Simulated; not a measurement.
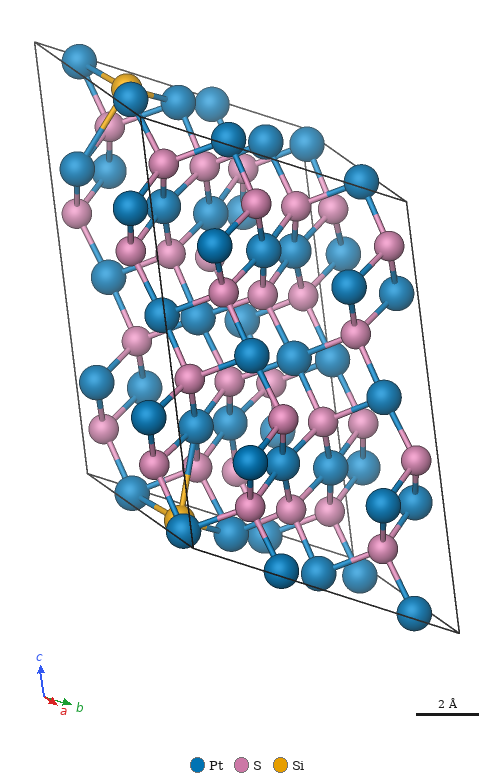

The structure (ball-and-stick view of the cell of the calculation, seen slightly off an axis). An atom can appear more than once, as a periodic image.

**Single-point calculation, with input and output: Pt₃₂SiS₃₂ (part 1 of 2)**

- system: Pt₃₂SiS₃₂ (defect cell, 65 atoms in the cell)
- method: DFT PBE, scalar-relativistic, plane waves, PAW, spin-polarised

The structure derives from a Materials Project entry.

## Output
```
Engine: dft, x86_64-unknown-linux-gnu
Pseudopotentials: kind: paw
Pseudopotential: Pt, paw, valence charge 18, recommended cutoff 420 eV (normal), Pt.paw
Pseudopotential: S, paw, valence charge 6, recommended cutoff 420 eV (normal), S.paw
Pseudopotential: Si, paw, valence charge 4, recommended cutoff 420 eV (normal), Si.paw
Functional definition: PBE
  parameter kappa = 0.804
  parameter beta = 0.06672455060314922
  exchange = pbe_x(kappa = kappa, mu = beta*pi^2/3)
  correlation = pbe_c(beta = beta)
Crystal: 65 atoms, lattice volume = 1195.003 Å³
Basis set: ecut = 420 eV, 23349 PW (Γ), exchange–correlation on 144×144×192 points (8 copies of the dense FFT grid, shifted against one another)
Bands: 464, of which v1, the nominal top of the filled ones, is band 386 counted from 1 (385 counted from 0)
Symmetry: 1 space group operations
Space group: P1 (ITA 1), of the structure as read, at distance tolerance 1.1e-4 Å
Magnetic group: BNS 1.1 (UNI 1), of the structure as read, at distance tolerance 1.1e-4 Å
k-points: 1
Non-local potential: Pt, projectors of the file, l = 0: 3, l = 1: 2, l = 2: 2, l = 3: 1
Non-local potential: S, projectors of the file, l = 0: 2, l = 1: 2, l = 2: 2
Non-local potential: Si, projectors of the file, l = 0: 2, l = 1: 2, l = 2: 2
PAW form: soft (Blöchl's): semilocal exchange-correlation on the pseudo side does not see the compensation charge
PAW one-centre angular grid: Pt, 590 points (default); XC on 64 Gauss nodes
PAW one-centre angular grid: S, 110 points (default); XC on 64 Gauss nodes
PAW one-centre angular grid: Si, 110 points (default); XC on 64 Gauss nodes
Initial density: superposition of atomic densities (chi_scale 0.1, normalization cell, long waves kept (reshape's long-wave potential 0.14 eV rms))
Starting moments: Σ|m| = 1 μB on 5 of 65 sites
Initial wavefunctions: pseudopotential atomic-orbital guess
Functional: x = pbe(κ = 0.804, μ = 0.2195149727645171), c = pbe(β = 0.06672455060314922)
SCF iter   1: F=—  HF=-430275.181249 eV  |F-HF|=—  |Δ(HF+E_count)|=         —  Δρ=4.40e-2 (↑4.40e-2 ↓4.37e-2)  dr2=7.42e1  dr2_m=4.14e-2  M=0.004 μB ∫|m|=0.124 μB  β_m=0.30  ethr=3.10e-3  ⟨swp⟩=5.0  Hψ=3285  notcnv=0  defer=25
Mixer restart at iter 1: flushing history
preconditioner: auto → Resta (q_TF=auto, 2.537 Å⁻¹)  ε∞=9.1  [insulator: Δε(μ)=0.196 eV  Ē_g=8.571 eV  σ=0.050 eV  W_gap=0.99  n_scr=324 (ndim 8)  ℏωp=24.4 eV  f_vac=0.000  D(μ)=0.62/eV (n_scr^D=0)  ε∞_Penn≈9.1]
spin=Collinear: Resta preconditioning applied to the charge; magnetization (m = ρ↑ − ρ↓) channel mixes plain (no charge-response kernel on spin).
SCF iter   2: F=—  HF=-430263.954326 eV  |F-HF|=—  |Δ(HF+E_count)|=    1.12e1  Δρ=2.44e-2 (↑2.44e-2 ↓2.42e-2)  dr2=1.57e1  dr2_m=2.05e-2  M=0.041 μB ∫|m|=0.097 μB  β_m=0.42  ethr=3.10e-3  ⟨swp⟩=2.0  Hψ=1462  notcnv=0  defer=142
SCF iter   3: F=—  HF=-430261.633193 eV  |F-HF|=—  |Δ(HF+E_count)|=    2.32e0  Δρ=9.49e-3 (↑9.49e-3 ↓9.45e-3)  dr2=1.63e0  dr2_m=3.94e-3  M=0.000 μB ∫|m|=0.047 μB  β_m=0.66  ethr=2.04e-3  ⟨swp⟩=2.0  Hψ=1322  notcnv=0  defer=142
SCF iter   4: F=—  HF=-430261.696668 eV  |F-HF|=—  |Δ(HF+E_count)|=   6.35e-2  Δρ=2.81e-3 (↑2.81e-3 ↓2.81e-3)  dr2=7.06e-1  dr2_m=2.87e-5  M=0.000 μB ∫|m|=0.009 μB  β_m=0.59  ethr=2.11e-4  ⟨swp⟩=3.0  Hψ=1810  notcnv=0  defer=138
SCF iter   5: F=—  HF=-430261.632333 eV  |F-HF|=—  |Δ(HF+E_count)|=   6.43e-2  Δρ=9.38e-4 (↑9.38e-4 ↓9.17e-4)  dr2=4.99e-2  dr2_m=1.22e-5  M=-0.000 μB ∫|m|=0.004 μB  β_m=0.69  ethr=9.15e-5  ⟨swp⟩=2.0  Hψ=1652  notcnv=0  defer=138
SCF iter   6: F=—  HF=-430261.635591 eV  |F-HF|=—  |Δ(HF+E_count)|=   3.26e-3  Δρ=4.13e-4 (↑4.13e-4 ↓4.09e-4)  dr2=1.13e-2  dr2_m=1.14e-6  M=-0.000 μB ∫|m|=0.002 μB  β_m=0.84  ethr=6.46e-6  ⟨swp⟩=2.0  Hψ=1628  notcnv=0  defer=138
SCF iter   7: F=—  HF=-430261.639859 eV  |F-HF|=—  |Δ(HF+E_count)|=   4.27e-3  Δρ=2.66e-4 (↑2.66e-4 ↓2.66e-4)  dr2=7.02e-3  dr2_m=1.93e-8  M=0.000 μB ∫|m|=0.000 μB  β_m=0.76  ethr=1.46e-6  ⟨swp⟩=2.0  Hψ=1634  notcnv=0  defer=138
SCF iter   8: F=—  HF=-430261.640124 eV  |F-HF|=—  |Δ(HF+E_count)|=   2.65e-4  Δρ=7.60e-5 (↑7.58e-5 ↓7.60e-5)  dr2=3.77e-4  dr2_m=1.89e-8  M=0.000 μB ∫|m|=0.000 μB  β_m=0.86  ethr=9.09e-7  ⟨swp⟩=2.0  Hψ=1636  notcnv=0  defer=138
SCF iter   9: F=—  HF=-430261.640408 eV  |F-HF|=—  |Δ(HF+E_count)|=   2.84e-4  Δρ=3.12e-5 (↑3.12e-5 ↓3.12e-5)  dr2=7.72e-5  dr2_m=1.69e-9  M=0.000 μB ∫|m|=0.000 μB  β_m=0.86  ethr=4.88e-8  ⟨swp⟩=2.0  Hψ=1444  notcnv=0  defer=138
SCF iter  10: F=—  HF=-430261.640443 eV  |F-HF|=—  |Δ(HF+E_count)|=   3.45e-5  Δρ=1.42e-5 (↑1.42e-5 ↓1.42e-5)  dr2=1.79e-5  dr2_m=1.70e-10  M=0.000 μB ∫|m|=0.000 μB  β_m=0.82  ethr=1.00e-8  ⟨swp⟩=2.0  Hψ=1636  notcnv=0  defer=138
SCF iter  11: F=—  HF=-430261.640447 eV  |F-HF|=—  |Δ(HF+E_count)|=   4.61e-6  Δρ=5.68e-6 (↑5.68e-6 ↓5.68e-6)  dr2=2.45e-6  dr2_m=2.95e-11  M=0.000 μB ∫|m|=0.000 μB  β_m=0.83  ethr=2.32e-9  ⟨swp⟩=2.0  Hψ=1618  notcnv=0  defer=138
SCF iter  12: F=—  HF=-430261.640449 eV  |F-HF|=—  |Δ(HF+E_count)|=   1.33e-6  Δρ=2.69e-6 (↑2.69e-6 ↓2.69e-6)  dr2=5.23e-7  dr2_m=6.49e-12  M=0.000 μB ∫|m|=0.000 μB  β_m=0.86  ethr=3.18e-10  ⟨swp⟩=2.0  Hψ=1634  notcnv=0  defer=138
SCF iter  13: F=—  HF=-430261.640449 eV  |F-HF|=—  |Δ(HF+E_count)|=   2.54e-7  Δρ=1.16e-6 (↑1.16e-6 ↓1.16e-6)  dr2=1.18e-7  dr2_m=2.29e-12  M=0.000 μB ∫|m|=0.000 μB  β_m=0.88  ethr=6.77e-11  ⟨swp⟩=2.0  Hψ=1440  notcnv=0  defer=138
SCF iter  14: F=-430261.640449 eV  HF=-430261.640449 eV  |F-HF|=2.95e-8  |Δ(HF+E_count)|=   3.61e-8  Δρ=7.35e-7 (↑7.35e-7 ↓7.34e-7)  dr2=4.73e-8  dr2_m=1.39e-13  M=0.000 μB ∫|m|=0.000 μB  ethr=1.30e-11  ⟨swp⟩=11.0  Hψ=4330  notcnv=0
SCF 1 converged in 14 iterations: F = -430261.640449 eV  dr2 = 4.73e-8
  greatest PAW one-centre occupation: 1.000 electrons in one spin orbital (limit 2), on the Pt atom at site 25 (counted from 0), in its partial waves of l = 0
```

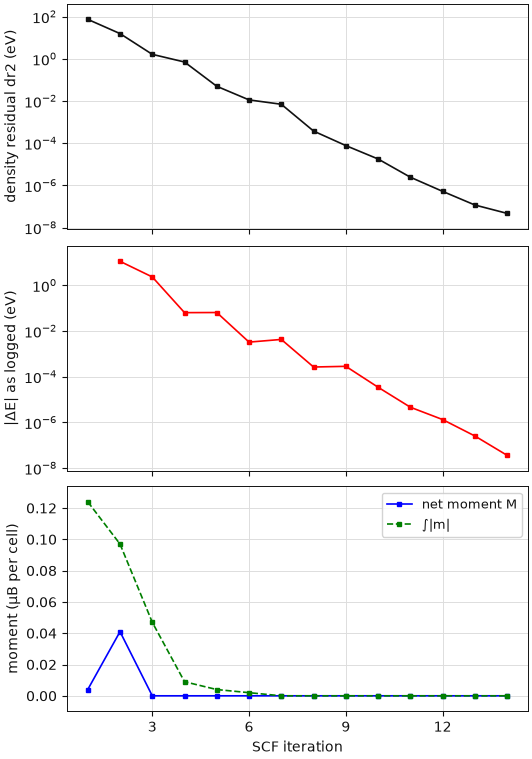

Convergence of the self-consistent field: density residual dr2, size of the energy change and magnetic moment against the SCF iteration. The residual falls at every step. The net moment stays at 0.0 μB per cell, and ∫|m| falls to zero.

```
iteration 14: the least curvature of the free energy that was read at this close is 0.582 (0.725 in the run's own bands): not negative
WARN: the starting moments were not kept: the SCF closed with an absolute magnetisation of 1.0e-6 μB, where they sum to 1 μB in size (5 sites). That is at most 0.1 of that sum. Measured as dr2_m measures the in/out step, that magnetisation stands 2.2e-14 eV from none, at or under the dr2_threshold of 1.0e-7 eV: it is no larger than a step whose dr2_m would equal this threshold. The system may hold no moment; this SCF shows only that its start led to no more than that. To try another start: raise the starting moments (crystal.atoms[].spin, magnetization.per_species, magnetization.initial_magnetization, or on a non-collinear deck that types none of these the spinor_matrix: blocks that start its atoms; where the total moment is fixed, keep their sum and leave initial_magnetization as it is; typed ones take the place of any that the run laid by itself, positive ones on a crystal's lanthanoids without a Hubbard term where scf.initial_density.shell_occupations: [] is typed) or, if the notice of its spin-set hold's release reads "site moments contracting" or "site moments show no strong build", lengthen the hold (scf.mixing.spin_hold: { on: { confirm: 4 } }). Each may lead to a state that holds a moment. A second SCF, from the converged charge density, with the starting moments and any scf.initial_density.shell_occupations laid on it anew, would have followed, and was not run: the deck does not ask for one (magnetization.retry_lost_moments is false, the default). To let it run, set magnetization.retry_lost_moments: true and run the deck again, where that key's refused combinations let it; where memory then withholds it, that run's warning says so.
SCF converged after 14 iterations
Magnetization: 0.0000 μB (386.0000 up, 386.0000 down)
Absolute magnetization: 0.0000 μB (∫|ρ↑−ρ↓|, with the PAW one-centre terms)
Spin contamination: 0.0000 ħ² per cell (⟨S²⟩ above its minimum at these occupations)
Per-site moments (μB) at R_I (Å): [(-4.0709566595794835e-9, 0.9542521119425512), (-1.0919630063160477e-8, 0.9414876148781247), (-6.43240222121471e-10, 0.9415081481687909), (-1.4223416760763632e-10, 0.9542625638348645), (4.226688407429139e-9, 0.9574925430973846), (-6.166463284664332e-9, 0.962968143369639), (-5.2893539790540736e-11, 0.9541532415046896), (3.588872079791892e-10, 0.9541499731945152), (2.2637309592935225e-9, 0.9574914286797431), (9.097854759332509e-10, 0.9590641118908807), (3.0350360319306836e-9, 0.9590717566115387), (1.7294514996130742e-10, 0.9629269538631245), (-7.2265255756178846e-9, 0.9415104709394841), (-2.6561354338623933e-9, 0.9542513233595218), (-1.540986971321683e-9, 0.9542379671538819), (-2.333772838839111e-9, 0.9414778469321838), (-3.902163918812253e-9, 0.9521543385322055), (3.353957768029623e-10, 0.9535984535093361), (-4.3800060897145236e-10, 0.9573248032094452), (1.8163641778049983e-8, 0.9604911380496866), (-9.149440138463486e-9, 0.9610157512555245), (-3.489935113800724e-10, 0.9536079720018398), (1.8819330391481988e-10, 0.9573601954479404), (2.767177777220015e-9, 0.9535985813685316), (-3.5023417331281268e-9, 0.9521429068634234), (3.987120257895908e-8, 0.96049159254321), (-2.1077822377892593e-9, 0.9521594658841802), (-1.697097213194291e-8, 0.9580887078851255), (-1.4109303525390041e-8, 0.9581159454546958), (-4.872263047768815e-9, 0.9610044849271614), (-2.836667346149307e-9, 0.9521396385844781), (1.9970411663860624e-9, 0.953590136191747), (-4.5862989920376563e-10, 0.9571408503649248), (-2.245906942318996e-9, 0.9569245773184436), (5.022257816420264e-9, 0.9542625638348645), (-6.624840376686145e-10, 0.9575581350661407), (-6.066304305460948e-10, 0.9569376040134353), (-3.972482142254771e-9, 0.9521429068634234), (-9.17728942285772e-11, 0.9563613848183308), (-3.5750652640121317e-9, 0.9542513233595218), (-8.845237481102073e-10, 0.9575427123264195), (-2.0900154353102864e-9, 0.9576438240033108), (-1.1453876882281126e-10, 0.9415081481687909), (-4.691335264452704e-10, 0.9571375972251194), (1.045473650045332e-9, 0.9576503038069478), (-2.0506706589502395e-9, 0.9563545827597549), (-1.5354347129816087e-9, 0.9521396385844781), (5.212875617633003e-9, 0.9415104709394841), (4.971895210187772e-9, 0.9414876148781247), (-2.398375140732358e-9, 0.9521543385322055), (5.213213210054578e-10, 0.9575548881108888), (2.8057369487301857e-9, 0.9542521119425512), (-1.7275915830890942e-9, 0.9521594658841802), (-8.826215972095326e-11, 0.9569259170851674), (8.655503985612538e-11, 0.9576497663597078), (3.5534251721911173e-10, 0.957542484380997), (-1.3702176353182414e-9, 0.9542379671538819), (-9.417613810280908e-10, 0.9563575503625953), (-2.322818391580327e-9, 0.9571337482792904), (2.5726835714475965e-9, 0.9414778469321838), (9.021414448376033e-11, 0.9563527625786913), (-4.284155050638815e-10, 0.9576490159050163), (-3.4244672918251033e-9, 0.9569142687445431), (-2.8500747503077743e-10, 0.957135699066374), (-3.7496166961748936e-8, 0.9604911380496866)]
Free energy (F): -430261.640449 eV
Harris-Foulkes:  -430261.640449 eV  (|F-HF|=2.95e-8)
Internal energy: -430261.640449 eV  (E = F + TS)
E sigma→0 (E₀):  -430261.640449 eV
Fermi energy:    13.088354 eV
--- Per-component energies (eV) ---
  E_band       = -9192.157737
  E_kinetic    = 23977.299691
  E_local      = -77832.096978  (includes V_loc(G=0)·N_el)
  E_nonlocal   = 7319.268984
  E_hartree    = 29669.126806
  E_xc         = -11567.166804
  E_vxc        = -12572.730877  (∫ρ·V_xc dr)
  E_paw        = -322264.086009  (= ΣΔE_a)
  E_vpaw       = -9422.175018  (= ΣTr[D̂ρ^β])
  E_aug_tail   = 0.006133  (compensation charges beyond the density's cutoff)
  E_ewald      = -79563.992272
  E_smearing   = -0.000000  (= −TS)
  E_closure    = -0.000000  (closes the sum)
  Σ components = -430261.640449   (vs F -430261.640449, Δ=0.00e0)
--- Forces (eV/Å), atoms counted from 1 ---
  atom   1  Pt    -0.00081526     0.00015739     0.00018444
  atom   2  Pt     0.00106504     0.00165733     0.00028874
  atom   3  Pt    -0.00061851     0.00081136    -0.00005261
  atom   4  Pt    -0.00082557    -0.00045783    -0.00020591
  atom   5  Pt    -0.00025800    -0.00111988    -0.00035588
  atom   6  Pt    -0.00040262    -0.00130194     0.00393805
  atom   7  Pt     0.00006403     0.00053226     0.00032267
  atom   8  Pt    -0.00007066    -0.00019359    -0.00043926
  atom   9  Pt    -0.00004773    -0.00180940     0.00060931
  atom  10  Pt     0.00032263    -0.00067814     0.00048470
  atom  11  Pt     0.00041797    -0.00095896    -0.00000867
  atom  12  Pt    -0.00020568    -0.00115756    -0.00428739
  atom  13  Pt     0.00109772     0.00105299    -0.00015865
  atom  14  Pt     0.00118055    -0.00059173    -0.00012921
  atom  15  Pt     0.00141216    -0.00002825     0.00011232
  atom  16  Pt    -0.00064016     0.00151026     0.00028336
  atom  17  Pt     0.00134663    -0.00071142     0.00000600
  atom  18  Pt    -0.00063111     0.00055649     0.00113641
  atom  19  Pt     0.00153035     0.00081297     0.00001138
  atom  20  Pt     0.00354861     0.00386072    -0.00071152
  atom  21  Pt     0.00058088    -0.00265275     0.00012694
  atom  22  Pt     0.00240019     0.00055848     0.00066652
  atom  23  Pt    -0.00353035    -0.00044666     0.00002554
  atom  24  Pt     0.00233828     0.00035795    -0.00057087
  atom  25  Pt    -0.00079821     0.00026867    -0.00021397
  atom  26  Pt    -0.00250453     0.00248399    -0.00060307
  atom  27  Pt    -0.00102807     0.00028627     0.00020934
  atom  28  Pt     0.00020266    -0.00077265     0.00010656
  atom  29  Pt    -0.00010087     0.00086100     0.00004308
  atom  30  Pt    -0.00050321    -0.00127294     0.00000738
  atom  31  Pt     0.00106200    -0.00061935    -0.00009653
  atom  32  Pt    -0.00053788     0.00037100    -0.00098486
  atom  33  S      0.00051314     0.00109969     0.00099643
  atom  34  S     -0.00047791    -0.00132390    -0.00036949
  atom  35  S     -0.00108708    -0.00091677     0.00002385
  atom  36  S     -0.00021973     0.00204799     0.00120484
  atom  37  S      0.00023882     0.00026370    -0.00016471
  atom  38  S     -0.00040092    -0.00148172     0.00062683
  atom  39  S     -0.00059744    -0.00045872    -0.00033050
  atom  40  S      0.00094994     0.00001676    -0.00006325
  atom  41  S     -0.00014827     0.00165235     0.00075314
  atom  42  S     -0.00011752     0.00144703    -0.00074415
  atom  43  S      0.00148979    -0.00018184     0.00327207
  atom  44  S     -0.00082266    -0.00033913     0.00134370
  atom  45  S     -0.00025319     0.00059826    -0.00077171
  atom  46  S      0.00000671    -0.00031417    -0.00070931
  atom  47  S      0.00052190    -0.00110898     0.00040177
  atom  48  S     -0.00194150    -0.00124277     0.00326236
  atom  49  S     -0.00255871    -0.00042824    -0.00285931
  atom  50  S      0.00010712    -0.00131342    -0.00051804
  atom  51  S      0.00021889     0.00226183    -0.00115536
  atom  52  S     -0.00113504    -0.00120550    -0.00012191
  atom  53  S     -0.00020492    -0.00165601    -0.00095327
  atom  54  S      0.00086351     0.00052066     0.00020406
  atom  55  S     -0.00043166     0.00142496     0.00062743
  atom  56  S     -0.00045325     0.00174938    -0.00074118
  atom  57  S      0.00089436    -0.00067825    -0.00000822
  atom  58  S     -0.00090045    -0.00036770     0.00029833
  atom  59  S     -0.00086142    -0.00017858    -0.00101318
  atom  60  S      0.00210988     0.00069085    -0.00307173
  atom  61  S      0.00052345    -0.00003140     0.00070189
  atom  62  S     -0.00013481     0.00074696     0.00078486
  atom  63  S     -0.00083433    -0.00124279     0.00039334
  atom  64  S      0.00005010     0.00104536    -0.00083633
  atom  65  Si    -0.00000550    -0.00245799    -0.00020962
  max |Σ_I F_I| component: 4.74e-5 eV/Å
--- Band table (eV) ---
```

Run time: the run behind this (65 atoms in its input) took 2.3 min of wall time on 8 threads of Intel Xeon Platinum 8488C (Sapphire Rapids), with a peak memory of 3.2 GiB. Launch command: `dft run input.yaml --threads 8 --pin off --max-ram 16384MiB --backend cpu --events-out ev --progress --plain --runs-dir out`. The host was shared with other jobs. The program was a development build.
